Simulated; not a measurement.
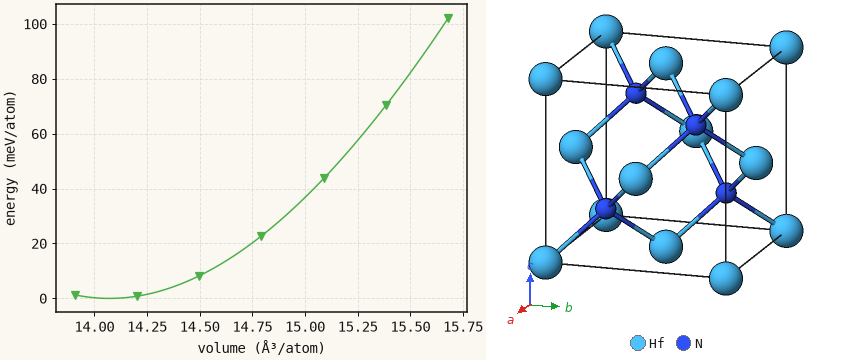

Plotted: energy against volume for HfN, space group F-43m (No. 216). The conventional cell is drawn beside the plot.

The given structure:
```
Hf N
1.0
     0.00000    2.45482    2.45482
     2.45482    0.00000    2.45482
     2.45482    2.45482    0.00000
Hf N
1 1
Direct
  0.00000 0.00000 0.00000
  0.25000 0.25000 0.25000
```

How it was computed, with an electronic-structure code: plane-wave DFT, no spin polarisation; energies at scaled volumes of the given cell, shape and fractions fixed, counted from the fit's minimum, third-order Birch-Murnaghan fit. Level: LDA.

k mesh 9×9×9; occupations Fermi–Dirac; smearing width 0.05 eV; potentials built-in PAW; wave cutoff 420 eV; density cutoff 1680 eV.

This calculation gives: equilibrium volume 14.07 Å³/atom and bulk modulus 215 GPa.

Now the level changes from LDA to PBEsol. Predict the effect.

The equilibrium volume rises from 14.07 to 14.41 Å³/atom (+2.4 %) and the bulk modulus falls from 215 to 201 GPa (−6.5 %).

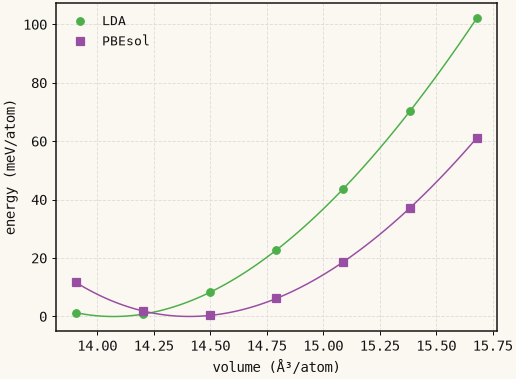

The two results together.

V0 and the bulk modulus come from third-order Birch–Murnaghan fits.

Wall time of the runs with 2 atoms in the input: LDA single point (7 runs), 3.3 to 4.5 s each; PBEsol single point (7 runs), 3.3 to 5.2 s each; LDA equation of state, 26 s; PBEsol equation of state, 29 s. They ran on 2 threads of Intel Xeon at 2.5 GHz (Skylake/Cascade Lake). This isn't a like-for-like benchmark. The hosts were shared, and the program was a development build.
